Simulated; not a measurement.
**InHg7F16 (cell charge +1, with a compensating background) (cell with a defect): density, localisation and related maps**

Input file:

```
crystal:
  lattice:
    - [0.0, 5.556361844, 5.556361844]
    - [5.556361844, 0.0, 5.556361844]
    - [5.556361844, 5.556361844, 0.0]
  atoms:
    - { symbol: In, position: [0.0, 0.0, 0.0] }
    - { symbol: Hg, position: [0.0, 0.0, 0.5] }
    - { symbol: Hg, position: [0.0, 0.5, 0.0] }
    - { symbol: Hg, position: [0.0, 0.5, 0.5] }
    - { symbol: Hg, position: [0.5, 0.0, 0.0] }
    - { symbol: Hg, position: [0.5, 0.0, 0.5] }
    - { symbol: Hg, position: [0.5, 0.5, 0.0] }
    - { symbol: Hg, position: [0.5, 0.5, 0.5] }
    - { symbol: F, position: [0.375, 0.375, 0.375] }
    - { symbol: F, position: [0.375, 0.375, 0.875] }
    - { symbol: F, position: [0.375, 0.875, 0.375] }
    - { symbol: F, position: [0.375, 0.875, 0.875] }
    - { symbol: F, position: [0.875, 0.375, 0.375] }
    - { symbol: F, position: [0.875, 0.375, 0.875] }
    - { symbol: F, position: [0.875, 0.875, 0.375] }
    - { symbol: F, position: [0.875, 0.875, 0.875] }
    - { symbol: F, position: [0.125, 0.125, 0.125] }
    - { symbol: F, position: [0.125, 0.125, 0.625] }
    - { symbol: F, position: [0.125, 0.625, 0.125] }
    - { symbol: F, position: [0.125, 0.625, 0.625] }
    - { symbol: F, position: [0.625, 0.125, 0.125] }
    - { symbol: F, position: [0.625, 0.125, 0.625] }
    - { symbol: F, position: [0.625, 0.625, 0.125] }
    - { symbol: F, position: [0.625, 0.625, 0.625] }
total_charge: 1
kpoints:
  mp_grid: { grid: [3, 3, 3] }
scf:
  occupations: { method: fermi_dirac, width: 0.01 }
hamiltonian:
  xc: pbe
  pseudopotentials: { kind: paw }
output:
  forces: true
  stress: true
  populations: true
  efg:
    quadrupole_moments_barn: { In: 0.772, Hg: 0.387 }
    contact_densities: true
  write_density: true
  write_potential: true
  elf: true
  volumetric_format: npy
```

Run with:

```sh
dft run input.yaml --threads 1 --pin off --max-ram 3072MiB --backend cpu --events-out ev --progress --plain --runs-dir out
```

Not relaxed (largest force 1.3 eV/Å).

The calculation used an electronic-structure code, DFT, PBE, plane-wave PAW, default files, scalar-relativistic.

In a PAW calculation such maps are meaningful between the atoms, not at the nuclei.

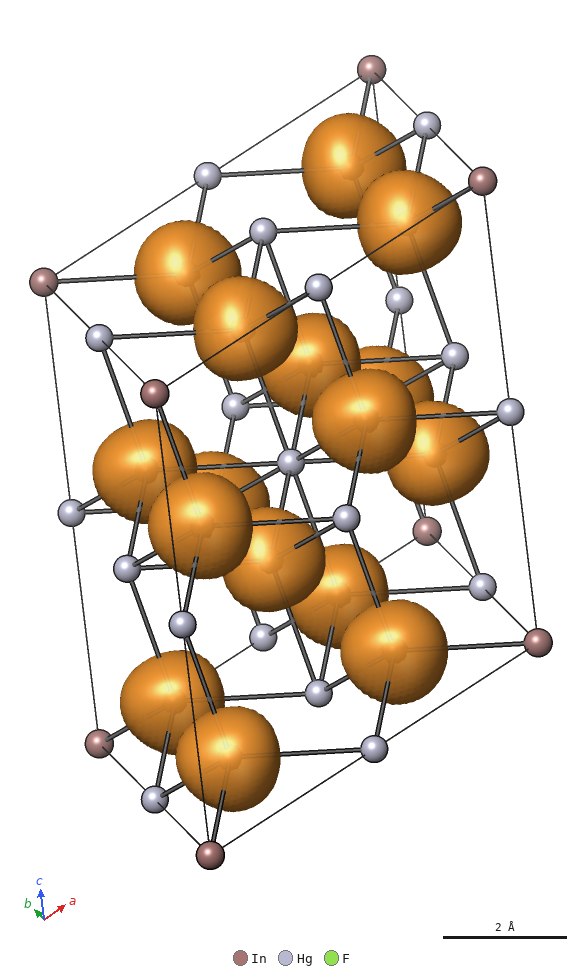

Figure 1. Isosurface of the ELF at 0.6 (orange), seen slightly off an axis. Core shells and regions of very low density are left out. Sticks mark near contacts.

Question: Identify the bonds, lone pairs and shells in this picture.

Answer: At this value the surface marks out 16 regions wrapped around F (the valence shell of each), counted in one cell of 24 atoms. Regions shared between cells count once. Profiles from the grid: In–F (2.41 Å): the ELF is about 0.10 at the midpoint; no shared electron pair shows on this line. Hg–F (2.41 Å): the ELF is about 0.10 at the midpoint (no shared electron pair shows on this line).

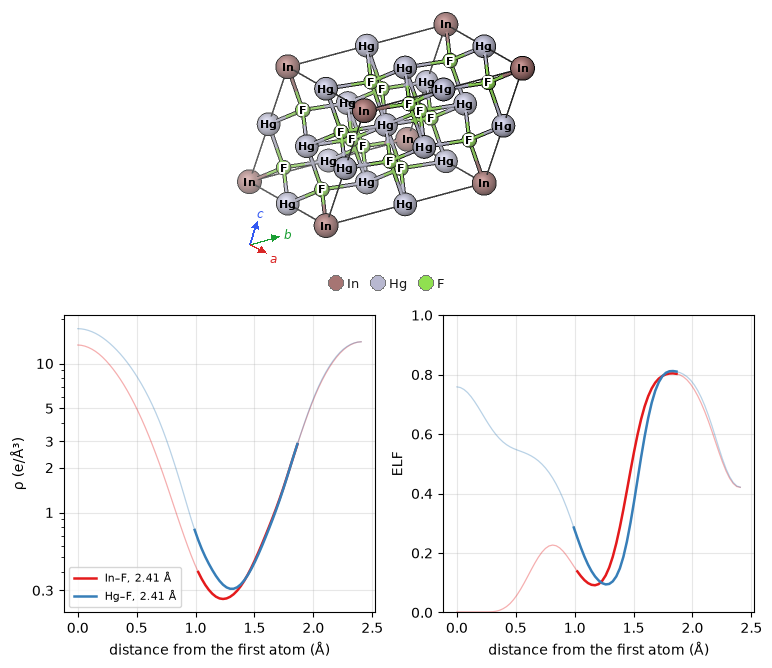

Figure 2. Valence charge density (pseudo) and ELF along straight lines between neighbouring atoms. Thin, pale parts lie inside the atomic spheres. The structure is drawn too.

Question: Compare the contacts.

Answer: In–F (2.41 Å): ρ at the midpoint is about 0.27 e/Å³; the ELF is about 0.10 at the midpoint: no localised pair shows between them.
Hg–F (2.41 Å): ρ is about 0.35 e/Å³ halfway; the ELF is about 0.10 at the midpoint; no localised pair shows between them.

Question: Metal or insulator at this level of theory?

Answer: It is gapped, with a Kohn–Sham gap of 0.63 eV at the computed k-points, an upper bound to the gap of this method.

The run behind this (24 atoms in its input) took 18 s of wall time on one thread of AMD EPYC 9R14 (Zen 4). The host was shared, and the program was a development build.
